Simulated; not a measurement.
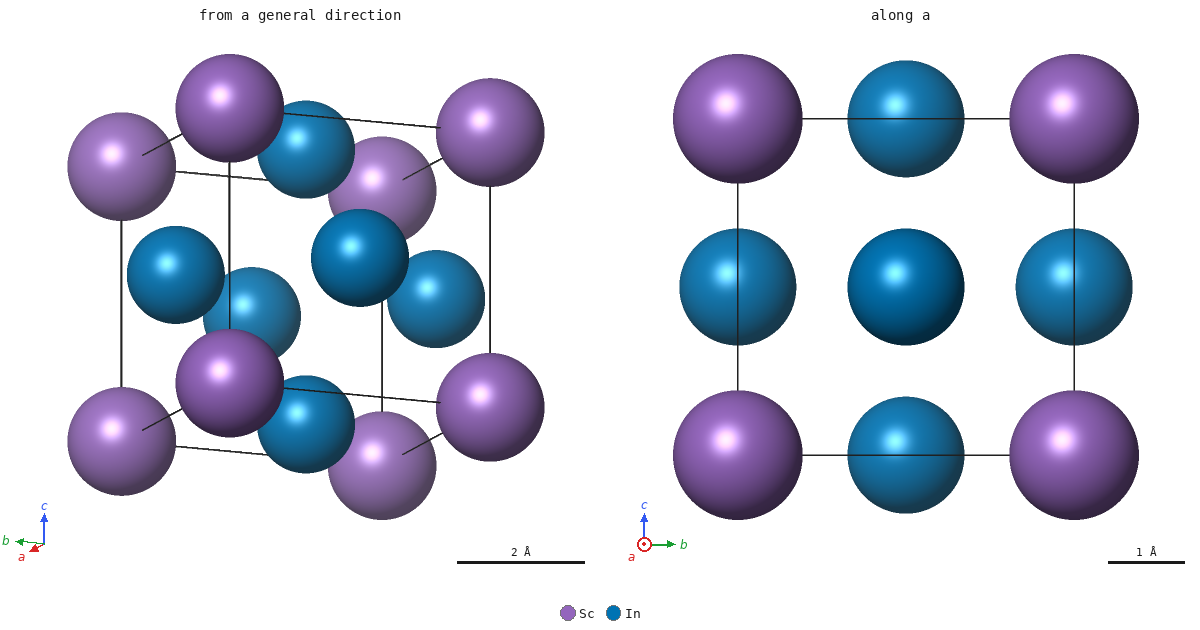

The figure gives a spheres-only picture of the atoms, viewed from a general direction and along the a axis. The lines enclose the conventional unit cell; boundary atoms appear with their images.

> What ratio of elements does the structure have?

ScIn3. The cell holds 1 Sc, 3 In, counting shared atoms by their share.

> What lattice type does the structure have?

Primitive cubic.

> State the space group and its number.

Pm-3m (No. 221), with Sc on 1a and In on 3c.

> What is the name of this structure type?

Cu₃Au (L1₂) type.

Its origin is a structure as deposited in the Crystallography Open Database. Earlier steps of the study may have refined or changed the cell and positions. It was set up as input for a calculation with the program.

Run time: the BLYP+rVV10 single point behind this (4 atoms in its input) lasted 0.02 s of wall time on one thread (processor not recorded). The program was a development build.
